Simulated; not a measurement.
W: several calculations on one system

Part 1: Relaxation

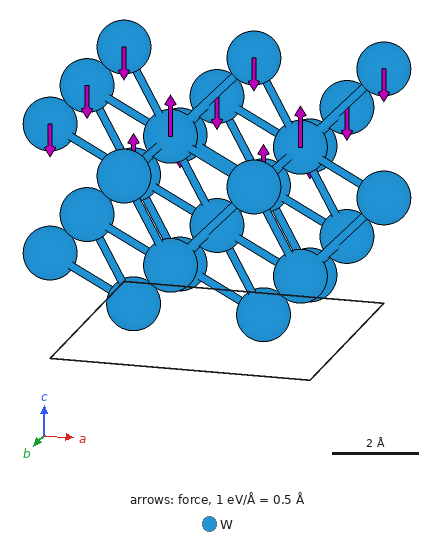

Starting geometry of a slab of composition W (cut from the Im-3m phase) with the computed forces as purple arrows. A ball-and-stick model of the cell of the calculation, outlined in the plane, without the vacuum, seen from a free direction.

Case: clean slab, lower planes held. The slab is the (1 0 0) face of W. 8 atoms are held fixed.

Theory: DFT PBE+D3(BJ), scalar-relativistic, plane waves, PAW.

The input:
```yaml
crystal:
  lattice:
    - [6.3187499463, 0.0, 0.0]
    - [0.0, 6.3187499463, 0.0]
    - [0.0, 0.0, 20.7390624597]
  atoms:
    - { symbol: W, position: [0.25, 0.75, 0.3857454991] }
    - { symbol: W, position: [0.25, 0.25, 0.3857454991] }
    - { symbol: W, position: [0.75, 0.75, 0.3857454991] }
    - { symbol: W, position: [0.75, 0.25, 0.3857454991] }
    - { symbol: W, position: [0.5, 0.5, 0.4619151664] }
    - { symbol: W, position: [0.5, 0.0, 0.4619151664] }
    - { symbol: W, position: [0.0, 0.5, 0.4619151664] }
    - { symbol: W, position: [0.0, 0.0, 0.4619151664] }
    - { symbol: W, position: [0.75, 0.25, 0.5380848336] }
    - { symbol: W, position: [0.75, 0.75, 0.5380848336] }
    - { symbol: W, position: [0.25, 0.25, 0.5380848336] }
    - { symbol: W, position: [0.25, 0.75, 0.5380848336] }
    - { symbol: W, position: [0.0, 0.0, 0.6142545009] }
    - { symbol: W, position: [0.0, 0.5, 0.6142545009] }
    - { symbol: W, position: [0.5, 0.0, 0.6142545009] }
    - { symbol: W, position: [0.5, 0.5, 0.6142545009] }
basis:
  ecutwfc: 420
kpoints:
  mp_grid: { grid: [3, 3, 1] }
hamiltonian:
  xc: pbe
  dispersion: d3bj
scf:
  occupations: { method: gaussian, width: 0.1 }
output:
  forces: true
  eigenvalues: true
  write_density: true
  write_potential: true
  elf: true
  volumetric_format: npy
relax:
  adjacent_minimum: "off"
  f_tol: 0.03
  max_steps: 70
  constraints: [{ sites: [0, 1, 2, 3, 4, 5, 6, 7] }]
efield:
  axis: 3
  dipole_correction: true
  ramp_width: 0.04
```

Run as
```bash
dft run input.yaml --threads 4 --pin off --max-ram 10240MiB --backend cpu --events-out ev --progress --plain --runs-dir out
```

### Is this structure relaxed? If not, where do the atoms go?

It isn't relaxed: the largest force vector, on W atoms, is 2.05 eV/Å. The atoms end up moving mostly along the starting forces (cosine between the two patterns 0.99). The largest moves, 0.085 Å, are those of W13, W14, W15 and W16. W13 goes along the normal (−c). The lattice vectors keep their values. Among the contacts that change: W10–W13 2.736 → 2.646 Å, W5–W16 3.159 → 3.074 Å, W1–W12 3.159 → 3.235 Å, W5–W10 2.736 → 2.781 Å. Bond angles that change, for instance: W9–W16–W12 109.5° → 115.2°, W9–W16–W10 70.5° → 73.3°. The energy falls by 0.599 eV per cell of the calculation in 3 accepted moves (4 points after the start). Largest force component: 2.1 eV/Å at the start, 0.013 eV/Å at the end. The line search rejected the trial step at point 1 of the run, counted from 0. Cost: 25 s on 4 threads of Intel(R) Xeon(R) 6975P-C (Granite Rapids) (shared host), peak memory 1.7 GiB.

Part 2: Scan

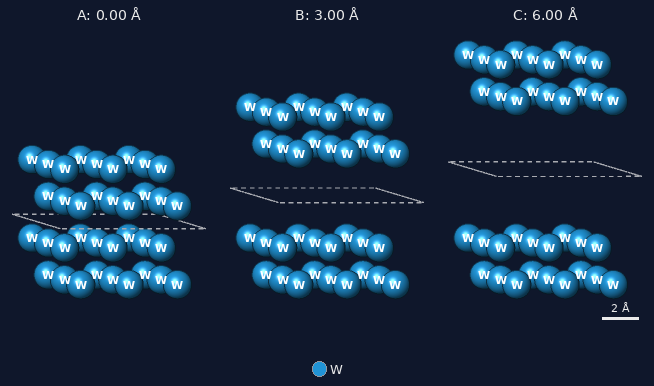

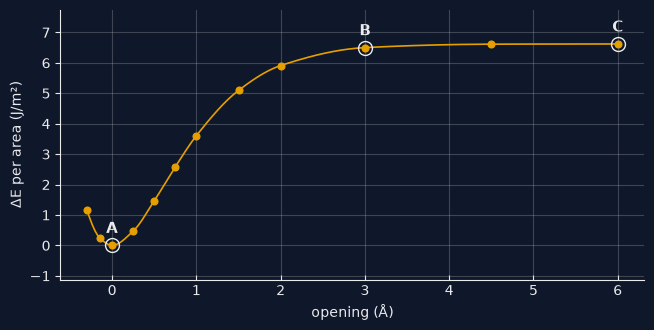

Crystalline W (Im-3m): the crystal is pulled apart rigidly along the normal of the (0 1 1) plane of the conventional cell, at a cut between a plane of W below and one of W above, 2.25 Å apart. One cut stands in each cell, which starts 9.0 Å high; nothing is relaxed, and the dashed outline marks the cut. The lettered frames are marked on the plot. The picture is a spheres-only view of the layers on both sides of the cut, seen from the side, nearly along the cut plane.

Theory: DFT PBE, scalar-relativistic, plane waves, PAW. (plane-wave cutoff 420 eV; k-point mesh 22 × 22 × 7; occupations gaussian; smearing width 0.15 eV; no spin polarisation). Energies (free energies at the smearing named) are counted from the relaxed crystal.

Q: Describe the profile.

A: At the widest opening, 6.00 Å, the energy has risen by 6.62 J/m², where the curve has levelled off: this is the ideal work of separation, the sum of the two unrelaxed surface energies of a slab 9.0 Å thick. The steepest rise lies between 0.50 Å and 0.75 Å, with a mean traction of about 45 GPa. Pressing the cut together by 0.30 Å costs 1.17 J/m².

The computed points:

```
opening (Å)  ΔE per area (J/m²)
      −0.30                1.17
      −0.15                0.25
       0.00                0.00
       0.25                0.47
       0.50                1.47
       0.75                2.58
       1.00                3.61
       1.50                5.09
       2.00                5.91
       3.00                6.50
       4.50                6.61
       6.00                6.62
```

Part 3: Scan

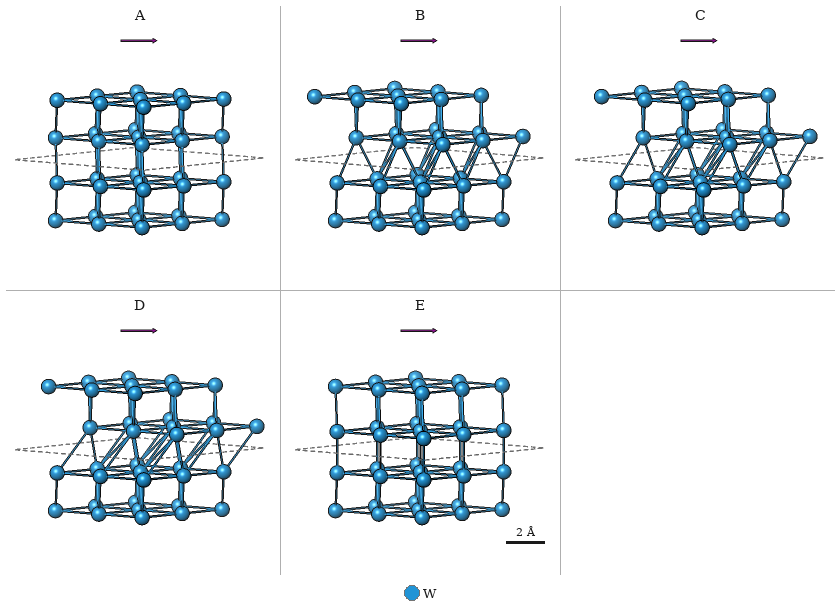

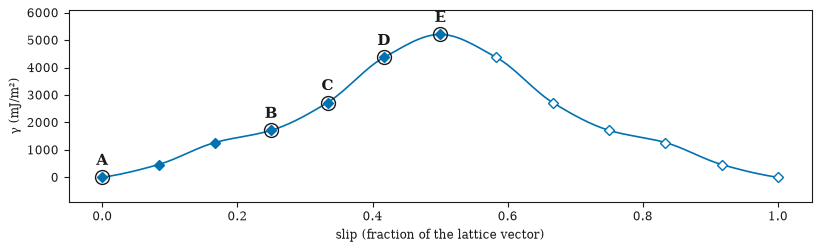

Energy scan for crystalline W (Im-3m), in which the crystal above a cut along the (0 1 1) plane of the conventional cell (between a plane of W below and one of W above, 2.25 Å apart) is slid rigidly by fractions of an in-plane lattice vector 4.50 Å long (a generalised stacking fault). One cut stands in each cell, which starts 9.0 Å high; nothing is relaxed, and the dashed outline marks the cut, the arrow on top the direction of slip. The lettered frames are marked on the plot. Hollow markers are points alike by symmetry, not computed again. The picture is a ball-and-stick view of the layers on both sides of the cut, seen from the side, nearly along the cut plane.

Theory: DFT PBE, scalar-relativistic, plane waves, PAW. Set-up: plane-wave cutoff 420 eV; k-point mesh 22 × 22 × 7; occupations gaussian; smearing width 0.15 eV; no spin polarisation. Energies (free energies at the smearing named) are counted from the relaxed crystal.

Read off the main features of the energy profile.

Answer. The curve starts and ends at zero, since a full lattice vector restores the crystal. Its highest computed point is 5210 mJ/m² at slip 0.50, which the unstable stacking-fault energy of this rigid path equals or slightly exceeds. No local minimum shows among the points, so there is no metastable fault on this line. The path is symmetric about half-way. Relaxation across the fault would lower the values.

The computed points:

| slip (fraction of the lattice vector) | γ (mJ/m²) |
| --- | --- |
| 0.000 | 0 |
| 0.083 | 467 |
| 0.167 | 1269 |
| 0.250 | 1713 |
| 0.333 | 2724 |
| 0.417 | 4368 |
| 0.500 | 5210 |
| 0.583 | 4368 |
| 0.667 | 2724 |
| 0.750 | 1713 |
| 0.833 | 1269 |
| 0.917 | 467 |
| 1.000 | 0 |

Points that are alike by symmetry were computed once.
